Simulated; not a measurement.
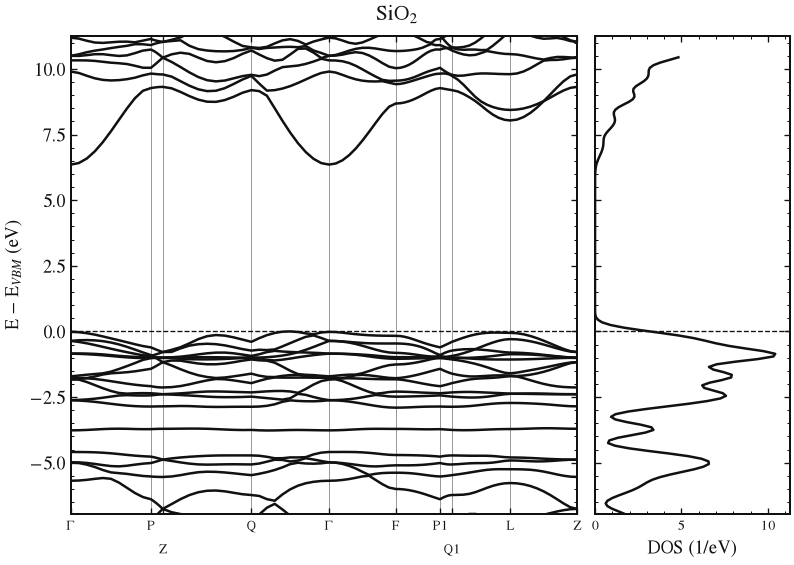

Band structure and density of states. Energies are counted from the top of the valence band. The path runs straight from each named point to the next. The DOS curve is built from the levels of the k mesh with Gaussians 0.55 eV wide, which also blur the band edges; ripples of that width can come from the mesh.

Question: What lattice type does the k path imply?

Answer: A rhombohedral lattice: the path Γ–P–Z–Q–Γ–F–P1–Q1–L–Z runs through the special points of its Brillouin zone.

Calculation on SiO2, space group R32, 9 atoms in the primitive cell; a = 7.951 Å, c = 7.850 Å (hexagonal axes).

Method: r2SCAN, built-in PAW, no spin polarisation, no spin-orbit coupling, 5×5×5 k mesh, 500 eV cutoff, Fermi-Dirac smearing of 0.05 eV.

Question: Read off the fundamental gap and say whether it is direct.

Answer: The material is gapped. The gap along this path is 6.36 eV, from the valence-band top between Q and Γ to the conduction-band bottom at Γ; the smallest direct gap, at Γ, is only slightly larger at 6.38 eV. At Γ the top valence band lies only 0.02 eV lower.

Question: What are the direct gaps at Q, Γ and Z?

Answer: The direct gaps are 9.59 eV at Q, 6.38 eV at Γ and 10.11 eV at Z.

Question: Where is the tallest peak of the filled states in the window?

Answer: Within the window shown, the tallest peak of the filled states lies 0.9 eV under the valence-band top, at about 10 states per eV and cell.

Question: How much do the top valence band and the lowest conduction band disperse along the path?

Answer: The top valence band spans 0.8 eV and the lowest conduction band 3.0 eV.

The PAW data sets were made with another functional. LDA, GGA and most meta-GGA functionals understate gaps. The usual form of SiO2 is α-quartz. In reduced coordinates of the cell that was run, P is (0.442, −0.558, 0.442), Z is (0.5, −0.5, 0.5), Q is (0.383, 0.383, 0.383), F is (0.5, −0.5, 0), P1 is (0.558, −0.442, −0.442), Q1 is (0.617, −0.383, −0.383) and L is (0.5, 0, 0).

Time and hardware: the r2SCAN band structure behind this (9 atoms in its input) took 42 s on 4 threads of Arm Neoverse N1. The command was `dft run input.yaml --threads 4 --pin off --max-ram 11264MiB --backend cpu --events-out ev --progress --plain --runs-dir out`. The host was shared, so the time is rough. The program was a development build.
